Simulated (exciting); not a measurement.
**A series of single points on Ir**

System: Ir (P6₃/mmc, 2 atoms in the cell).
Method: Kohn-Sham DFT of a periodic cell, Xalpha, all-electron LAPW+lo, shipped species files, no spin polarisation (exciting sodium).

The 7 runs differ only in the geometry, by an even scaling of the cell at fixed fractional positions. The structure derives from a Materials Project entry.

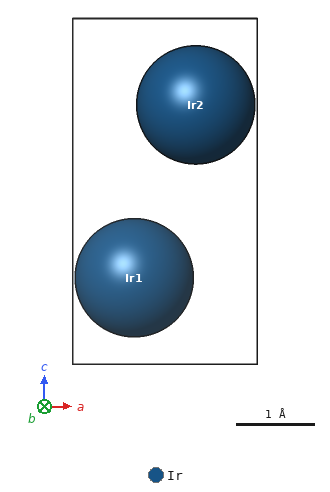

Figure 1. The structure of run 4 (spheres-only view of the cell of the calculation, along the b axis; atoms are numbered from 1 in the order of the input). An atom can appear more than once, as a periodic image.

### Input of run 4
```
<input>
  <title>Ir</title>
  <structure speciespath="./" tshift="false" cartesian="true">
    <crystal scale="5.1993506861">
      <basevect>1.000000000008 0.000000000000 0.000000000000</basevect>
      <basevect>-0.500000000004 0.866025403779 0.000000000000</basevect>
      <basevect>0.000000000000 0.000000000000 1.621838282846</basevect>
    </crystal>
    <species speciesfile="Ir.xml" rmt="2.3">
      <atom coord="-0.000000000260 3.001846518363 2.108126497164"/>
      <atom coord="2.599675343332 1.500923258956 6.324379491492"/>
    </species>
  </structure>
  <groundstate do="fromscratch" ngridk="9 9 5" rgkmax="9" gmaxvr="14" lmaxapw="10" lmaxmat="10" lmaxvr="8" xctype="LDA_XALPHA" stype="Gaussian" swidth="0.00183747" nempty="18" ValenceRelativity="iora*" epsengy="1e-05" epspot="1e-05" maxscl="60" outputlevel="normal"/>
</input>
```

Command:
```bash
OMP_NUM_THREADS=1 exciting_smp
```

Lattice vectors (Å) and fractional positions of run 4:
```
   2.751378    0.000000    0.000000
  -1.375689    2.382763    0.000000
   0.000000    0.000000    4.462290
Ir  0.333333  0.666667  0.250000
Ir  0.666667  0.333333  0.750000
```

Run 5 has the same physical settings and fractional positions; its lattice vectors (Å) are:
```
   2.769599    0.000000    0.000000
  -1.384800    2.398544    0.000000
   0.000000    0.000000    4.491842
```

### Results, with one run withheld

```csv
run,volume per atom (Å³),"free energy per atom, from the lowest run given (meV)"
1,13.749,42.29
2,14.042,16.56
3,14.335,0.00
4,14.627,1.17
5,14.920,?
6,15.212,40.04
7,15.505,71.47
```

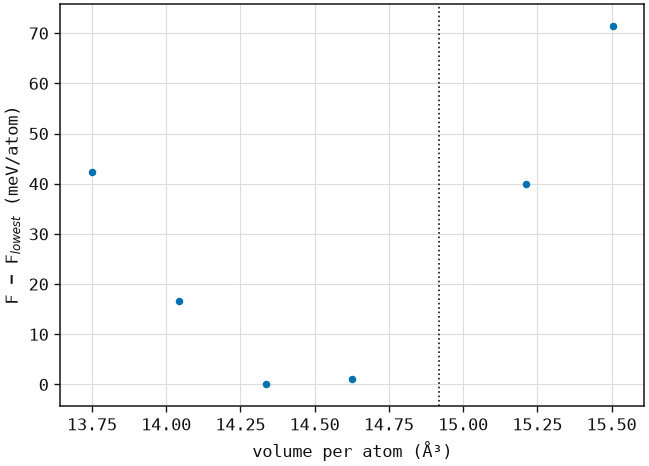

Figure 2. Free energy per atom of the runs given; the dotted line marks run 5.

Fit the runs given and predict run 5.

A cubic polynomial in V^(−2/3) (the Birch–Murnaghan form), fitted to the 6 runs given, misses them by at most 2.14 meV per atom. With x = V^(−2/3) − 0.16774 Å⁻², it reads F = 0.63669 − 1781.9 x + 1.258e+06 x² + 2.9169e+06 x³ (meV per atom). At run 5 it gives 14.89 meV per atom, and the run itself gives 18.14. The fit has its minimum at 14.465 Å³ per atom, where V d²F/dV² gives 353 GPa. Cell shape and fractional positions are held, so this is the stiffness under even scaling; the relaxed bulk modulus wasn't computed.

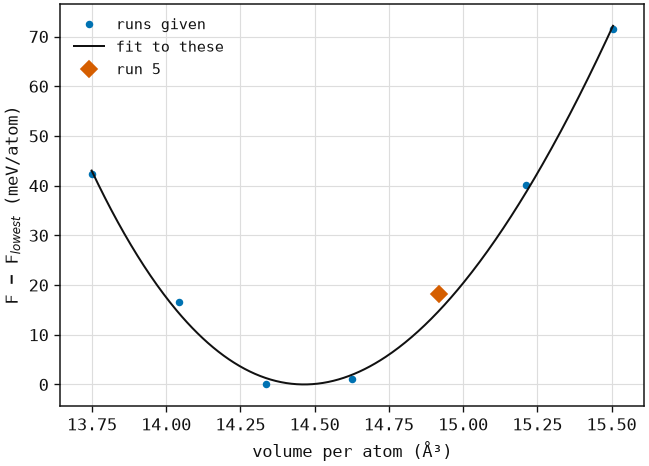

Figure 3. The fit and the withheld run.

### Some lines of the output (run 5)
```
[...]
 DOS at Fermi energy (states/Ha/cell)       :        54.87403248
 Absolute change in total energy   (target) :  0.217797E-03  ( 0.100000E-04)
 Total energy                               :    -35680.09154817
 DOS at Fermi energy (states/Ha/cell)       :        54.87417874
 Absolute change in total energy   (target) :  0.462080E-04  ( 0.100000E-04)
 Total energy                               :    -35680.09154823
 Fermi energy                               :         0.59038821
 DOS at Fermi energy (states/Ha/cell)       :        54.87411225
 Absolute change in total energy   (target) :  0.655418E-07  ( 0.100000E-04)
 Total energy                               :    -35680.09154584
 DOS at Fermi energy (states/Ha/cell)       :        54.87413334
 Absolute change in total energy   (target) :  0.239145E-05  ( 0.100000E-04)
 Total energy                               :    -35680.09154681
 DOS at Fermi energy (states/Ha/cell)       :        54.87415065
```

Notes: Spin–orbit coupling is left out, which matters for Ir.

Timing: 7 timed runs behind this (Xalpha equation of state; inputs of 2 atoms) took 39 to 50 s of wall time each (median 44 s), on one thread of AMD EPYC 9R45 (Zen 5). The hosts were shared with other jobs.
